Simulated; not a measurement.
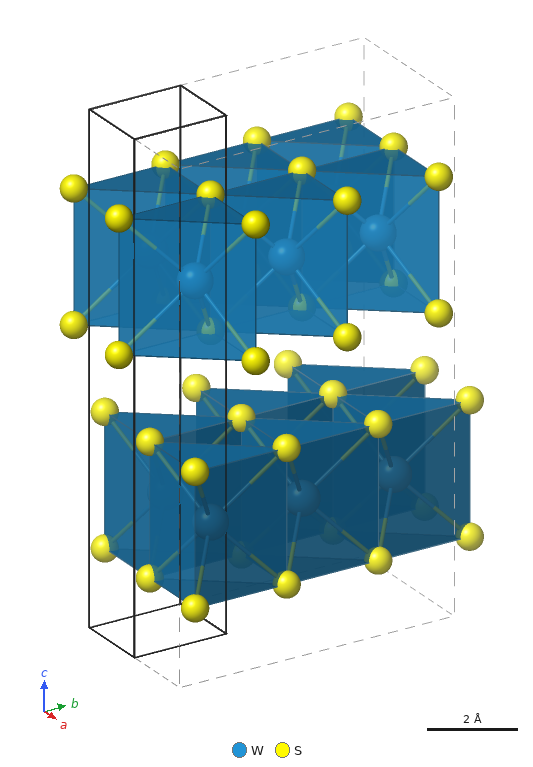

A polyhedral picture of a crystal structure, seen slightly off an axis. The solid box is one conventional unit cell, and 2×3×1 cells are shown. Some neighbours outside the box are added. Cell: a = 3.122 Å, b = 3.122 Å, c = 11.940 Å, α = 90.00°, β = 90.00°, γ = 120.00°.

The solid is WS$_{2}$. It is primitive hexagonal, space group P6_3/mmc (No. 194). This arrangement goes by the name 2H molybdenite (MoS₂) type. One cell contains 2 W, 4 S, 6 atoms in all. The polyhedra are WS6 trigonal prisms; they share edges. W is linked to six S in a trigonal prismatic arrangement at about 2.4 Å. The S atoms are each bonded to three W in a trigonal pyramidal arrangement at about 2.4 Å. Some metal-metal contacts may not be counted. The contacts within bonding distance build WS2 layers parallel to (001).

Starting structure: a structure listed in the Materials Project. Earlier steps of the study may have refined or changed the cell and positions. A calculation with the program used it as input.

Cost: the run behind this (6 atoms in its input, 3 SCF iterations) took 13 s of wall time on one thread (processor not recorded). The program was a development build.
